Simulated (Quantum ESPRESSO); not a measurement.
## ZrC: geometry relaxation

- system: ZrC (I4/mmm, 2 atoms in the cell)
- method: Kohn-Sham DFT of a periodic cell, PBEsol, SSSP 1.3 efficiency PBE, no spin polarisation (Quantum ESPRESSO 7.5)

The structure derives from an entry of the Crystallography Open Database.

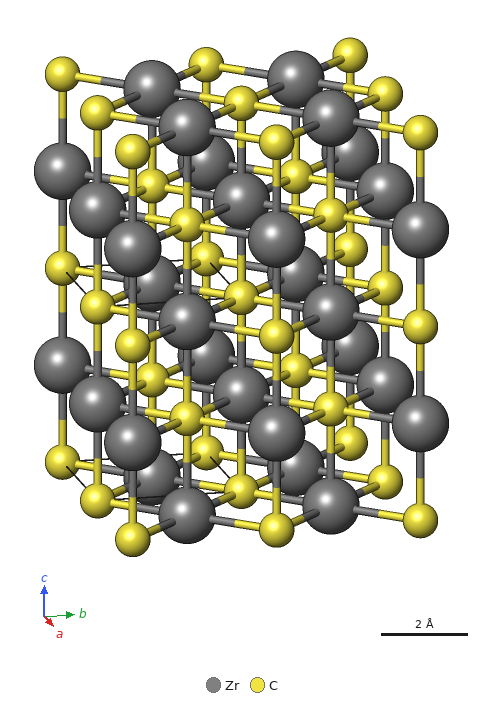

**Figure 1.** The starting structure (ball-and-stick view of the cell 2 times as large as that of the calculation, set on its symmetry axes, repeated 2 × 2 × 2, seen slightly off an axis). An atom can appear more than once, as a periodic image.

**Input**
```
&CONTROL
  calculation = 'relax'
  prefix = 'pwscf'
  outdir = './tmp'
  pseudo_dir = './pseudo'
  tprnfor = .true.
  tstress = .true.
  disk_io = 'low'
  nstep = 40
  forc_conv_thr = 0.0004
  etot_conv_thr = 1d-05
/
&SYSTEM
  ibrav = 0
  A = 3.41216312
  nat = 2
  ntyp = 2
  ecutwfc = 55
  ecutrho = 440
  nbnd = 14
  input_dft = 'pbesol'
  occupations = 'smearing'
  smearing = 'fd'
  degauss = 0.00367493
/
&ELECTRONS
  conv_thr = 4d-10
  electron_maxstep = 120
  mixing_beta = 0.5
/
&IONS
  ion_dynamics = 'bfgs'
/
ATOMIC_SPECIES
Zr    91.2240 Zr_pbe_v1.uspp.F.UPF
C     12.0110 C.pbe-n-kjpaw_psl.1.0.0.UPF
CELL_PARAMETERS alat
   0.0000000000    0.7208330650    0.6931087163
   0.7208330650    0.0000000000    0.6931087163
   0.7208330650    0.7208330650    0.0000000000
ATOMIC_POSITIONS alat
Zr     0.7208330650    0.7208330650    0.6931087163
C      0.0000000000    0.0000000000    0.0000000000
K_POINTS automatic
10 10 10 0 0 0
```

Run as:
```bash
OMP_NUM_THREADS=1 pw.x -in pw.in > pw.out
```

**Log**
```
This program is part of the open-source Quantum ESPRESSO suite
     for quantum simulation of materials; please cite
         "P. Giannozzi et al., J. Phys.:Condens. Matter 21 395502 (2009);
         "P. Giannozzi et al., J. Phys.:Condens. Matter 29 465901 (2017);
         "P. Giannozzi et al., J. Chem. Phys. 152 154105 (2020);
          URL
     in publications or presentations arising from this work. More details at

     file C.pbe-n-kjpaw_psl.1.0.0.UPF: wavefunction(s)  2S 2P renormalized

     IMPORTANT: XC functional enforced from input :
     Exchange-correlation= PBESOL
                           (   1   4  10   8   0   0   0)
     Any further DFT definition will be discarded
     Please, verify this is what you really want

     Message from routine setup:
     using ibrav=0 with symmetry is DISCOURAGED, use correct ibrav instead

     G-vector sticks info
     --------------------
     sticks:   dense  smooth     PW     G-vecs:    dense   smooth      PW
     Sum        1277     641    199                30097    10633    1891

     Using Slab Decomposition

     bravais-lattice index     =            0
     lattice parameter (alat)  =       6.4481  a.u.
     unit-cell volume          =     193.1020 (a.u.)^3
     number of atoms/cell      =            2
     number of atomic types    =            2
     number of electrons       =        16.00
     number of Kohn-Sham states=           14
     kinetic-energy cutoff     =      55.0000  Ry
     charge density cutoff     =     440.0000  Ry
     scf convergence threshold =      4.0E-10
     mixing beta               =       0.5000
     number of iterations used =            8  plain     mixing
     energy convergence thresh.=      1.0E-05
     force convergence thresh. =      4.0E-04
     Exchange-correlation= PBESOL
                           (   1   4  10   8   0   0   0)
     nstep                     =           40

     celldm(1)=   6.448054  celldm(2)=   0.000000  celldm(3)=   0.000000
     celldm(4)=   0.000000  celldm(5)=   0.000000  celldm(6)=   0.000000

     crystal axes: (cart. coord. in units of alat)
               a(1) = (   0.000000   0.720833   0.693109 )
               a(2) = (   0.720833   0.000000   0.693109 )
               a(3) = (   0.720833   0.720833   0.000000 )

     reciprocal axes: (cart. coord. in units 2 pi/alat)
               b(1) = ( -0.693642  0.693642  0.721388 )
               b(2) = (  0.693642 -0.693642  0.721388 )
               b(3) = (  0.693642  0.693642 -0.721388 )

     PseudoPot. # 1 for Zr read from file:
     Zr_pbe_v1.uspp.F.UPF
     Pseudo is Ultrasoft + core correction, Zval = 12.0
     Generated by new atomic code, or converted to UPF format
     Using radial grid of  887 points,  6 beta functions with:
                l(1) =   0
                l(2) =   0
                l(3) =   1
                l(4) =   1
                l(5) =   2
                l(6) =   2
     Q(r) pseudized with  6 coefficients,  rinner =    1.200   1.200   1.200
                                                       1.200   1.200

     PseudoPot. # 2 for C  read from file:
     C.pbe-n-kjpaw_psl.1.0.0.UPF
     Pseudo is Projector augmented-wave + core cor, Zval =  4.0
     Generated using "atomic" code by A. Dal Corso  v.5.1
     Shape of augmentation charge: PSQ
     Using radial grid of 1073 points,  4 beta functions with:
                l(1) =   0
                l(2) =   0
                l(3) =   1
                l(4) =   1
     Q(r) pseudized with 0 coefficients

     atomic species   valence    mass     pseudopotential
     Zr               12.00    91.22400     Zr( 1.00)
     C                 4.00    12.01100     C ( 1.00)

     16 Sym. Ops., with inversion, found

   Cartesian axes

     site n.     atom                  positions (alat units)
         1        Zr     tau(   1) = (   0.7208331   0.7208331   0.6931087  )
         2        C      tau(   2) = (   0.0000000   0.0000000   0.0000000  )

     number of k points=   102  Fermi-Dirac smearing, width (Ry)=  0.0037

     Number of k-points >= 100: set verbosity='high' to print them.

     Dense  grid:    30097 G-vectors     FFT dimensions: (  45,  45,  45)

     Smooth grid:    10633 G-vectors     FFT dimensions: (  32,  32,  32)

     Check: negative core charge=   -0.000001

     Initial potential from superposition of free atoms

     starting charge      15.9978, renormalised to      16.0000

     negative rho (up, down):  6.093E-02 0.000E+00
     Starting wfcs are   17 randomized atomic wfcs

     Self-consistent Calculation

     iteration #  1     ecut=    55.00 Ry     beta= 0.50
     Davidson diagonalization with overlap
     ethr =  1.00E-02,  avg # of iterations =  2.4

     negative rho (up, down):  6.202E-02 0.000E+00

     total energy              =    -117.00817284 Ry
     estimated scf accuracy    <       0.58821668 Ry

     iteration #  2     ecut=    55.00 Ry     beta= 0.50
     Davidson diagonalization with overlap
     ethr =  3.68E-03,  avg # of iterations =  2.0

     negative rho (up, down):  6.215E-02 0.000E+00

     total energy              =    -117.17278553 Ry
     estimated scf accuracy    <       0.48305024 Ry

     iteration #  3     ecut=    55.00 Ry     beta= 0.50
     Davidson diagonalization with overlap
     ethr =  3.02E-03,  avg # of iterations =  1.2

     negative rho (up, down):  6.268E-02 0.000E+00

     total energy              =    -117.24887739 Ry
     estimated scf accuracy    <       0.00407253 Ry

     iteration #  4     ecut=    55.00 Ry     beta= 0.50
     Davidson diagonalization with overlap
     ethr =  2.55E-05,  avg # of iterations =  2.8

     negative rho (up, down):  6.313E-02 0.000E+00

     total energy              =    -117.24991577 Ry
     estimated scf accuracy    <       0.00050897 Ry

     iteration #  5     ecut=    55.00 Ry     beta= 0.50
     Davidson diagonalization with overlap
     ethr =  3.18E-06,  avg # of iterations =  2.3

     negative rho (up, down):  6.313E-02 0.000E+00

     total energy              =    -117.24991617 Ry
     estimated scf accuracy    <       0.00011605 Ry

     iteration #  6     ecut=    55.00 Ry     beta= 0.50
     Davidson diagonalization with overlap
     ethr =  7.25E-07,  avg # of iterations =  2.3

     negative rho (up, down):  6.310E-02 0.000E+00

     total energy              =    -117.24992835 Ry
     estimated scf accuracy    <       0.00001584 Ry

     iteration #  7     ecut=    55.00 Ry     beta= 0.50
     Davidson diagonalization with overlap
     ethr =  9.90E-08,  avg # of iterations =  1.1

     negative rho (up, down):  6.306E-02 0.000E+00

     total energy              =    -117.24992843 Ry
     estimated scf accuracy    <       0.00000232 Ry

     iteration #  8     ecut=    55.00 Ry     beta= 0.50
     Davidson diagonalization with overlap
     ethr =  1.45E-08,  avg # of iterations =  2.0

     negative rho (up, down):  6.307E-02 0.000E+00

     total energy              =    -117.24992896 Ry
     estimated scf accuracy    <       0.00000023 Ry

     iteration #  9     ecut=    55.00 Ry     beta= 0.50
     Davidson diagonalization with overlap
     ethr =  1.42E-09,  avg # of iterations =  1.0

     negative rho (up, down):  6.307E-02 0.000E+00

     total energy              =    -117.24992900 Ry
     estimated scf accuracy    <          1.3E-09 Ry

     iteration # 10     ecut=    55.00 Ry     beta= 0.50
     Davidson diagonalization with overlap
     ethr =  8.27E-12,  avg # of iterations =  3.5

     negative rho (up, down):  6.307E-02 0.000E+00

     total energy              =    -117.24992900 Ry
     estimated scf accuracy    <          9.0E-10 Ry

     iteration # 11     ecut=    55.00 Ry     beta= 0.50
     Davidson diagonalization with overlap
     ethr =  5.66E-12,  avg # of iterations =  1.3

     negative rho (up, down):  6.307E-02 0.000E+00

     End of self-consistent calculation

     Number of k-points >= 100: set verbosity='high' to print the bands.

     the Fermi energy is    13.3274 ev

!    total energy              =    -117.24992900 Ry
     estimated scf accuracy    <          2.4E-12 Ry
     smearing contrib. (-TS)   =      -0.00022129 Ry
     internal energy E=F+TS    =    -117.24970770 Ry

     The total energy is F=E-TS. E is the sum of the following terms:
     one-electron contribution =     -11.36974275 Ry
     hartree contribution      =      13.39833377 Ry
     xc contribution           =     -22.03884069 Ry
     ewald contribution        =     -91.32267956 Ry
     one-center paw contrib.   =      -5.91677848 Ry

     convergence has been achieved in  11 iterations

     negative rho (up, down):  6.307E-02 0.000E+00

     Forces acting on atoms (cartesian axes, Ry/au):

     atom    1 type  1   force =     0.00000000    0.00000000   -0.00000000
     atom    2 type  2   force =     0.00000000    0.00000000    0.00000000

     Total force =     0.000000     Total SCF correction =     0.000000

     Computing stress (Cartesian axis) and pressure

     negative rho (up, down):  6.307E-02 0.000E+00
          total   stress  (Ry/bohr**3)                   (kbar)     P=     -211.77
  -0.00164621   0.00000000   0.00000000         -242.17        0.00        0.00
   0.00000000  -0.00164621  -0.00000000            0.00     -242.17       -0.00
   0.00000000  -0.00000000  -0.00102636            0.00       -0.00     -150.98

     BFGS Geometry Optimization
     Energy error            =      1.4E-62 Ry
     Gradient error          =      7.1E-32 Ry/Bohr

     bfgs converged in   1 scf cycles and   0 bfgs steps
     (criteria: energy <  1.0E-05 Ry, force <  4.0E-04 Ry/Bohr)

     End of BFGS Geometry Optimization

     Final energy             =    -117.2499289973 Ry
Begin final coordinates

ATOMIC_POSITIONS (alat)
Zr               0.7208330650        0.7208330650        0.6931087163
C                0.0000000000        0.0000000000        0.0000000000
End final coordinates

=------------------------------------------------------------------------------=
   JOB DONE.
=------------------------------------------------------------------------------=
```

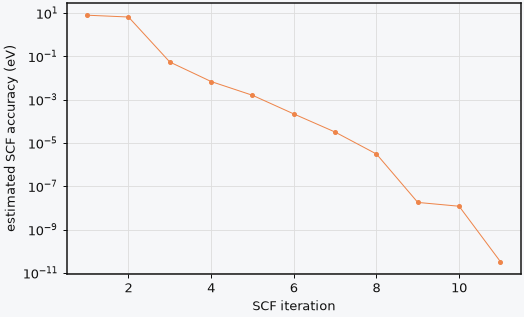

**Figure 2.** Convergence of the self-consistent field: estimated SCF accuracy against the iteration. The field takes 11 iterations in all.

**Key numbers**

- outcome: converged
- space group (tolerance 0.01 Å): I4/mmm (139)
- electrons treated: 16
- free energy: −1595.2666 eV
- Fermi energy: 13.327 eV
- gap on the k-point mesh: none (metallic)
- pressure: −21.18 GPa
- final volume: 28.61 Å³
- largest force (length of the vector): under 0.001 eV/Å
- hardware: 1 thread of Arm Neoverse V1, 24 GiB of memory available, shared host
- wall time: 28 s
- peak memory: 0.17 GiB

**Remarks**

Further notes kept with the run: potentials made for another functional. Notes on the run: negative rho. Points of doubt noted for this run: potentials made for another functional. The cell is under a tension of 21 GPa at this level, so it is not at its volume of zero pressure.
